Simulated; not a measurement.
# Geometry relaxation of ZrO₂ (part 1 of 3)

System: ZrO₂ (P2₁/c, 12 atoms in the cell).
Method: DFT PBE, scalar-relativistic, plane waves, PAW, no spin polarisation.

The structure derives from an entry of the Crystallography Open Database. It belongs to a series of runs on one base structure; here: volume × 0.88, shape and atoms relaxed. Figures and captions count atoms from 1; the log counts them from 0 in places.

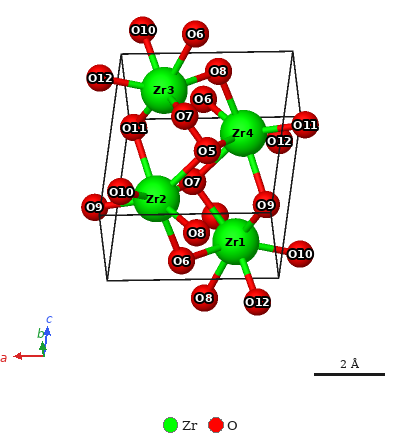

*The input geometry (ball-and-stick view of the cell of the calculation, seen at an oblique angle; bonded neighbours outside the cell are drawn too; atoms are numbered from 1 in the order of the input). An atom can appear more than once, as a periodic image.*

## Input file
```yaml
crystal:
  lattice:
    - [4.9359835916, 0.0, 0.0894586767]
    - [0.0, 5.1716178663, 0.0]
    - [-0.7217720808, 0.0, 4.9588471669]
  atoms:
    - { symbol: Zr, position: [0.2758284694, 0.0382396333, 0.2143064761] }
    - { symbol: Zr, position: [0.7241715306, 0.5382396333, 0.2856935239] }
    - { symbol: Zr, position: [0.7241715306, 0.9617603667, 0.7856935239] }
    - { symbol: Zr, position: [0.2758284694, 0.4617603667, 0.7143064761] }
    - { symbol: O, position: [0.443712545, 0.7614727713, 0.4891631368] }
    - { symbol: O, position: [0.556287455, 0.2614727713, 0.0108368632] }
    - { symbol: O, position: [0.556287455, 0.2385272287, 0.5108368632] }
    - { symbol: O, position: [0.443712545, 0.7385272287, 0.9891631368] }
    - { symbol: O, position: [0.0937017589, 0.3778850664, 0.3036897938] }
    - { symbol: O, position: [0.9062982411, 0.8778850664, 0.1963102062] }
    - { symbol: O, position: [0.9062982411, 0.6221149336, 0.6963102062] }
    - { symbol: O, position: [0.0937017589, 0.1221149336, 0.8036897938] }
basis:
  ecutwfc: 420
kpoints:
  mp_grid: { grid: [6, 6, 6] }
hamiltonian:
  xc: pbe
scf:
  occupations: { method: gaussian, width: 0.02 }
output:
  forces: true
  stress: true
  eigenvalues: true
  write_density: true
  write_potential: true
  elf: true
  volumetric_format: npy
relax:
  adjacent_minimum: "off"
  f_tol: 0.01
  max_steps: 30
  cell: { stress_tol: 0.1, fix: [volume] }
```

Run as:
```bash
dft run input.yaml --threads 4 --pin off --max-ram 10240MiB --backend cpu --events-out ev --progress --plain --runs-dir out
```

## Output
```
Engine: dft, x86_64-unknown-linux-gnu
Pseudopotentials: kind: paw
Pseudopotential: Zr, paw, valence charge 12, recommended cutoff 420 eV (normal), Zr.paw
Pseudopotential: O, paw, valence charge 6, recommended cutoff 420 eV (normal), O.paw
Functional definition: PBE
  parameter kappa = 0.804
  parameter beta = 0.06672455060314922
  exchange = pbe_x(kappa = kappa, mu = beta*pi^2/3)
  correlation = pbe_c(beta = beta)
Crystal: 12 atoms, lattice volume = 126.919 Å³
Basis set: ecut = 420 eV, 2479 PW (Γ), exchange–correlation on 72×72×72 points (8 copies of the dense FFT grid, shifted against one another)
Bands: 60, of which v1, the nominal top of the filled ones, is band 48 counted from 1 (47 counted from 0)
Symmetry: 4 space group operations
Space group: P21/c (ITA 14), of the structure as read, at distance tolerance 5.0e-5 Å
k-points: 80 of 216
Non-local potential: Zr, projectors of the file, l = 0: 3, l = 1: 2, l = 2: 2, l = 3: 2
Non-local potential: O, projectors of the file, l = 0: 2, l = 1: 2, l = 2: 1
PAW form: soft (Blöchl's): semilocal exchange-correlation on the pseudo side does not see the compensation charge
PAW one-centre angular grid: Zr, 590 points (default); XC on 64 Gauss nodes
PAW one-centre angular grid: O, 110 points (default); XC on 64 Gauss nodes
Initial density: superposition of atomic densities (neutral atoms: chi_scale 0, normalization atom), corrected by the library's trained network
Initial wavefunctions: pseudopotential atomic-orbital guess
Functional: x = pbe(κ = 0.804, μ = 0.2195149727645171), c = pbe(β = 0.06672455060314922)
SCF iter   1: F=—  HF=-21294.999970 eV  |F-HF|=—  |Δ(HF+E_count)|=         —  Δρ=4.17e-3  dr2=9.81e-3  ethr=1.77e-3  ⟨swp⟩=5.5  Hψ=18170  notcnv=0  defer=14
preconditioner: auto → Resta (q_TF=auto, 2.604 Å⁻¹)  ε∞=4.2  [insulator: Δε(μ)=4.299 eV  Ē_g=17.199 eV  σ=0.020 eV  W_gap=1.00  n_scr=32 (ndim 8)  ℏωp=30.9 eV  f_vac=0.000  D(μ)=0.00/eV (n_scr^D=0)  ε∞_Penn≈4.2]
SCF iter   2: F=—  HF=-21294.999718 eV  |F-HF|=—  |Δ(HF+E_count)|=   2.53e-4  Δρ=2.14e-3  dr2=1.97e-3  ethr=1.02e-5  ⟨swp⟩=2.0  Hψ=9900  notcnv=0  defer=420
SCF iter   3: F=—  HF=-21295.000635 eV  |F-HF|=—  |Δ(HF+E_count)|=   9.17e-4  Δρ=8.46e-4  dr2=5.32e-4  ethr=2.06e-6  ⟨swp⟩=2.0  Hψ=6300  notcnv=0  defer=420
SCF iter   4: F=—  HF=-21295.000800 eV  |F-HF|=—  |Δ(HF+E_count)|=   1.65e-4  Δρ=1.37e-4  dr2=1.99e-5  ethr=5.54e-7  ⟨swp⟩=2.3  Hψ=7193  notcnv=0  defer=420
SCF iter   5: F=—  HF=-21295.000943 eV  |F-HF|=—  |Δ(HF+E_count)|=   1.43e-4  Δρ=1.02e-4  dr2=1.07e-5  ethr=2.07e-8  ⟨swp⟩=2.0  Hψ=7199  notcnv=0  defer=420
SCF iter   6: F=—  HF=-21295.000941 eV  |F-HF|=—  |Δ(HF+E_count)|=   1.80e-6  Δρ=1.97e-5  dr2=3.27e-7  ethr=1.12e-8  ⟨swp⟩=2.0  Hψ=6620  notcnv=0  defer=420
SCF iter   7: F=-21295.000942 eV  HF=-21295.000942 eV  |F-HF|=3.11e-8  |Δ(HF+E_count)|=   3.72e-7  Δρ=4.92e-6  dr2=2.28e-8  ethr=1.04e-10  ⟨swp⟩=14.2  Hψ=32300  notcnv=0
SCF 1 converged in 7 iterations: F = -21295.000942 eV  dr2 = 2.28e-8
  greatest PAW one-centre occupation: 0.995 electrons in one spin orbital (limit 2), on the Zr atom at site 3 (counted from 0), in its partial waves of l = 0
relax step   1: F+E_penalty+E_count = -21295.00094162 eV  Δ(F+E_penalty+E_count) = +0.000e0 eV  max|allowed force component| = 1.474e-1 eV/Å  Δτ_max = 0.0000 Å  P = +25.157 GPa  Ω = 126.919 Å³  fix = [volume]  reactions: volume +25.157 GPa  (7 SCF iters, dr2 threshold 1.00e-7 eV, accepted)
Basis set: ecut = 420 eV, 2465 PW (Γ), exchange–correlation on 72×72×72 points (8 copies of the dense FFT grid, shifted against one another)
Initial density: handed on by an earlier stage of this run
Initial wavefunctions: those handed on with the density
iter 1 solved again at ethr=8.46e-6 eV; its pass at ethr=3.10e-3 eV (dr2=8.12e-3 eV) is discarded
SCF iter   1: F=—  HF=-21295.036882 eV  |F-HF|=—  |Δ(HF+E_count)|=         —  Δρ=3.02e-3  dr2=7.91e-3  ethr=8.46e-6  ⟨swp⟩=3.9  Hψ=21988  notcnv=0  defer=1
preconditioner: auto → Resta (q_TF=auto, 2.604 Å⁻¹)  ε∞=4.2  [insulator: Δε(μ)=4.271 eV  Ē_g=17.160 eV  σ=0.020 eV  W_gap=1.00  n_scr=32 (ndim 8)  ℏωp=30.9 eV  f_vac=0.000  D(μ)=0.00/eV (n_scr^D=0)  ε∞_Penn≈4.2]
SCF iter   2: F=—  HF=-21295.035794 eV  |F-HF|=—  |Δ(HF+E_count)|=   1.09e-3  Δρ=1.67e-3  dr2=2.70e-3  ethr=8.24e-6  ⟨swp⟩=2.1  Hψ=7024  notcnv=0
SCF iter   3: F=—  HF=-21295.035593 eV  |F-HF|=—  |Δ(HF+E_count)|=   2.00e-4  Δρ=7.70e-4  dr2=6.11e-4  ethr=2.81e-6  ⟨swp⟩=2.0  Hψ=6746  notcnv=0
SCF iter   4: F=—  HF=-21295.035564 eV  |F-HF|=—  |Δ(HF+E_count)|=   2.92e-5  Δρ=1.51e-4  dr2=1.66e-5  ethr=6.36e-7  ⟨swp⟩=2.0  Hψ=7129  notcnv=0
SCF iter   5: F=—  HF=-21295.035574 eV  |F-HF|=—  |Δ(HF+E_count)|=   9.50e-6  Δρ=6.15e-5  dr2=3.86e-6  ethr=1.73e-8  ⟨swp⟩=2.0  Hψ=7259  notcnv=0
SCF iter   6: F=-21295.035574 eV  HF=-21295.035574 eV  |F-HF|=1.07e-7  |Δ(HF+E_count)|=   1.54e-7  Δρ=1.94e-5  dr2=3.83e-7  ethr=1.25e-9  ⟨swp⟩=12.9  Hψ=37292  notcnv=0
SCF 2 converged in 6 iterations: F = -21295.035574 eV  dr2 = 3.83e-7
relax step   2: F+E_penalty+E_count = -21295.03557363 eV  Δ(F+E_penalty+E_count) = -3.463e-2 eV  max|allowed force component| = 1.387e-1 eV/Å  Δτ_max = 0.0375 Å  P = +23.106 GPa  Ω = 126.919 Å³  energy of the carried Pulay correction = -2.999e-16 eV  fix = [volume]  reactions: volume +23.106 GPa  (6 SCF iters, dr2 threshold 1.20e-6 eV, accepted)
Basis set: ecut = 420 eV, 2469 PW (Γ), exchange–correlation on 72×72×72 points (8 copies of the dense FFT grid, shifted against one another)
iter 1 solved again at ethr=1.24e-5 eV; its pass at ethr=3.10e-3 eV (dr2=1.19e-2 eV) is discarded
SCF iter   1: F=—  HF=-21295.057191 eV  |F-HF|=—  |Δ(HF+E_count)|=         —  Δρ=3.63e-3  dr2=1.18e-2  ethr=1.24e-5  ⟨swp⟩=4.1  Hψ=21468  notcnv=0  defer=2
preconditioner: auto → Resta (q_TF=auto, 2.604 Å⁻¹)  ε∞=4.3  [insulator: Δε(μ)=4.270 eV  Ē_g=17.120 eV  σ=0.020 eV  W_gap=1.00  n_scr=32 (ndim 8)  ℏωp=30.9 eV  f_vac=0.000  D(μ)=0.00/eV (n_scr^D=0)  ε∞_Penn≈4.3]
SCF iter   2: F=—  HF=-21295.055437 eV  |F-HF|=—  |Δ(HF+E_count)|=   1.75e-3  Δρ=2.01e-3  dr2=3.90e-3  ethr=1.23e-5  ⟨swp⟩=1.2  Hψ=4816  notcnv=0
SCF iter   3: F=—  HF=-21295.055015 eV  |F-HF|=—  |Δ(HF+E_count)|=   4.23e-4  Δρ=8.77e-4  dr2=8.10e-4  ethr=4.06e-6  ⟨swp⟩=2.0  Hψ=7392  notcnv=0  defer=1
SCF iter   4: F=—  HF=-21295.054882 eV  |F-HF|=—  |Δ(HF+E_count)|=   1.32e-4  Δρ=1.88e-4  dr2=3.18e-5  ethr=8.44e-7  ⟨swp⟩=2.0  Hψ=7036  notcnv=0  defer=1
SCF iter   5: F=—  HF=-21295.054894 eV  |F-HF|=—  |Δ(HF+E_count)|=   1.18e-5  Δρ=4.46e-5  dr2=1.63e-6  ethr=3.31e-8  ⟨swp⟩=2.4  Hψ=7539  notcnv=0  defer=1
SCF iter   6: F=-21295.054895 eV  HF=-21295.054896 eV  |F-HF|=6.69e-7  |Δ(HF+E_count)|=   1.58e-6  Δρ=3.02e-5  dr2=9.18e-7  ethr=1.25e-9  ⟨swp⟩=12.9  Hψ=37344  notcnv=0
the search or the solves at the SCF's close seem to have found levels that the self-consistency loop had missed (the run counts 1). By its estimate they hold under 1e-12 electrons; where the run keeps them, the occupations were computed again with them
SCF 3 converged in 6 iterations: F = -21295.054895 eV  dr2 = 9.18e-7
relax step   3: F+E_penalty+E_count = -21295.05489504 eV  Δ(F+E_penalty+E_count) = -1.932e-2 eV  max|allowed force component| = 9.670e-2 eV/Å  Δτ_max = 0.0480 Å  P = +20.937 GPa  Ω = 126.919 Å³  energy of the carried Pulay correction = -9.997e-17 eV  fix = [volume]  reactions: volume +20.937 GPa  (6 SCF iters, dr2 threshold 1.20e-6 eV, accepted)
Basis set: ecut = 420 eV, 2471 PW (Γ), exchange–correlation on 72×72×72 points (8 copies of the dense FFT grid, shifted against one another)
iter 1 solved again at ethr=2.67e-6 eV; its pass at ethr=3.10e-3 eV (dr2=2.56e-3 eV) is discarded
SCF iter   1: F=—  HF=-21295.060725 eV  |F-HF|=—  |Δ(HF+E_count)|=         —  Δρ=1.67e-3  dr2=2.56e-3  ethr=2.67e-6  ⟨swp⟩=4.2  Hψ=20597  notcnv=0  defer=1
preconditioner: auto → Resta (q_TF=auto, 2.604 Å⁻¹)  ε∞=4.3  [insulator: Δε(μ)=4.300 eV  Ē_g=17.110 eV  σ=0.020 eV  W_gap=1.00  n_scr=32 (ndim 8)  ℏωp=30.9 eV  f_vac=0.000  D(μ)=0.00/eV (n_scr^D=0)  ε∞_Penn≈4.3]
SCF iter   2: F=—  HF=-21295.060219 eV  |F-HF|=—  |Δ(HF+E_count)|=   5.06e-4  Δρ=8.84e-4  dr2=6.99e-4  ethr=2.66e-6  ⟨swp⟩=2.1  Hψ=7588  notcnv=0
SCF iter   3: F=—  HF=-21295.060091 eV  |F-HF|=—  |Δ(HF+E_count)|=   1.28e-4  Δρ=1.83e-4  dr2=3.28e-5  ethr=7.28e-7  ⟨swp⟩=2.0  Hψ=6922  notcnv=0
SCF iter   4: F=—  HF=-21295.060100 eV  |F-HF|=—  |Δ(HF+E_count)|=   8.94e-6  Δρ=9.51e-5  dr2=9.92e-6  ethr=3.42e-8  ⟨swp⟩=2.0  Hψ=7093  notcnv=0
SCF iter   5: F=—  HF=-21295.060099 eV  |F-HF|=—  |Δ(HF+E_count)|=   1.08e-6  Δρ=2.72e-5  dr2=8.32e-7  ethr=1.03e-8  ⟨swp⟩=2.0  Hψ=6151  notcnv=0
SCF iter   6: F=-21295.060099 eV  HF=-21295.060099 eV  |F-HF|=5.35e-8  |Δ(HF+E_count)|=   7.72e-8  Δρ=8.43e-6  dr2=8.49e-8  ethr=6.45e-10  ⟨swp⟩=12.5  Hψ=35080  notcnv=0
SCF 4 converged in 6 iterations: F = -21295.060099 eV  dr2 = 8.49e-8
relax step   4: F+E_penalty+E_count = -21295.06009911 eV  Δ(F+E_penalty+E_count) = -5.204e-3 eV  max|allowed force component| = 4.475e-2 eV/Å  Δτ_max = 0.0105 Å  P = +20.524 GPa  Ω = 126.919 Å³  energy of the carried Pulay correction = -9.997e-17 eV  fix = [volume]  reactions: volume +20.524 GPa  (6 SCF iters, dr2 threshold 6.19e-7 eV, accepted)
Basis set: ecut = 420 eV, 2463 PW (Γ), exchange–correlation on 72×72×72 points (8 copies of the dense FFT grid, shifted against one another)
iter 1 solved again at ethr=8.46e-7 eV; its pass at ethr=3.10e-3 eV (dr2=8.13e-4 eV) is discarded
SCF iter   1: F=—  HF=-21295.061129 eV  |F-HF|=—  |Δ(HF+E_count)|=         —  Δρ=1.01e-3  dr2=7.54e-4  ethr=8.46e-7  ⟨swp⟩=3.5  Hψ=20693  notcnv=0
preconditioner: auto → Resta (q_TF=auto, 2.604 Å⁻¹)  ε∞=4.3  [insulator: Δε(μ)=4.315 eV  Ē_g=17.109 eV  σ=0.020 eV  W_gap=1.00  n_scr=32 (ndim 8)  ℏωp=30.9 eV  f_vac=0.000  D(μ)=0.00/eV (n_scr^D=0)  ε∞_Penn≈4.3]
SCF iter   2: F=—  HF=-21295.061013 eV  |F-HF|=—  |Δ(HF+E_count)|=   1.16e-4  Δρ=5.13e-4  dr2=1.45e-4  ethr=7.85e-7  ⟨swp⟩=2.3  Hψ=6848  notcnv=0
SCF iter   3: F=—  HF=-21295.061008 eV  |F-HF|=—  |Δ(HF+E_count)|=   4.79e-6  Δρ=2.15e-4  dr2=4.60e-5  ethr=1.51e-7  ⟨swp⟩=2.0  Hψ=7012  notcnv=0
SCF iter   4: F=—  HF=-21295.061002 eV  |F-HF|=—  |Δ(HF+E_count)|=   5.51e-6  Δρ=4.46e-5  dr2=2.07e-6  ethr=4.79e-8  ⟨swp⟩=2.0  Hψ=6974  notcnv=0
SCF iter   5: F=—  HF=-21295.061003 eV  |F-HF|=—  |Δ(HF+E_count)|=   5.61e-7  Δρ=1.14e-5  dr2=1.25e-7  ethr=2.15e-9  ⟨swp⟩=2.8  Hψ=8933  notcnv=0
SCF iter   6: F=-21295.061003 eV  HF=-21295.061003 eV  |F-HF|=3.45e-8  |Δ(HF+E_count)|=   3.41e-8  Δρ=7.17e-6  dr2=5.01e-8  ethr=1.30e-10  ⟨swp⟩=11.4  Hψ=31837  notcnv=0
the search or the solves at the SCF's close seem to have found levels that the self-consistency loop had missed (the run counts 1). By its estimate they hold under 1e-12 electrons; where the run keeps them, the occupations were computed again with them
SCF 5 converged in 6 iterations: F = -21295.061003 eV  dr2 = 5.01e-8
relax step   5: F+E_penalty+E_count = -21295.06100294 eV  Δ(F+E_penalty+E_count) = -9.038e-4 eV  max|allowed force component| = 3.798e-2 eV/Å  Δτ_max = 0.0076 Å  P = +20.471 GPa  Ω = 126.919 Å³  fix = [volume]  reactions: volume +20.471 GPa  (6 SCF iters, dr2 threshold 1.25e-7 eV, accepted)
iter 1 solved again at ethr=4.63e-8 eV; its pass at ethr=3.10e-3 eV (dr2=4.45e-5 eV) is discarded
SCF iter   1: F=—  HF=-21295.061105 eV  |F-HF|=—  |Δ(HF+E_count)|=         —  Δρ=2.32e-4  dr2=3.84e-5  ethr=4.63e-8  ⟨swp⟩=3.7  Hψ=20675  notcnv=0
preconditioner: auto → Resta (q_TF=auto, 2.604 Å⁻¹)  ε∞=4.3  [insulator: Δε(μ)=4.322 eV  Ē_g=17.109 eV  σ=0.020 eV  W_gap=1.00  n_scr=32 (ndim 8)  ℏωp=30.9 eV  f_vac=0.000  D(μ)=0.00/eV (n_scr^D=0)  ε∞_Penn≈4.3]
SCF iter   2: F=—  HF=-21295.061099 eV  |F-HF|=—  |Δ(HF+E_count)|=   6.04e-6  Δρ=9.96e-5  dr2=5.57e-6  ethr=4.00e-8  ⟨swp⟩=2.0  Hψ=6621  notcnv=0
SCF iter   3: F=—  HF=-21295.061098 eV  |F-HF|=—  |Δ(HF+E_count)|=   4.83e-7  Δρ=5.13e-5  dr2=1.46e-6  ethr=5.81e-9  ⟨swp⟩=2.2  Hψ=6980  notcnv=0
SCF iter   4: F=-21295.061099 eV  HF=-21295.061099 eV  |F-HF|=7.63e-9  |Δ(HF+E_count)|=   7.19e-8  Δρ=7.33e-6  dr2=6.90e-8  ethr=9.39e-11  ⟨swp⟩=10.5  Hψ=37417  notcnv=0
SCF 6 converged in 4 iterations: F = -21295.061099 eV  dr2 = 6.90e-8
  greatest PAW one-centre occupation: 0.995 electrons in one spin orbital (limit 2), on the Zr atom at site 2 (counted from 0), in its partial waves of l = 0
```

Cost: the PBE fixed-volume relaxation behind this (12 atoms in its input) took 4 min (wall time) on 4 threads of AMD EPYC (Zen 3), with a peak memory of 0.85 GiB. The host was shared, and the program was a development build.
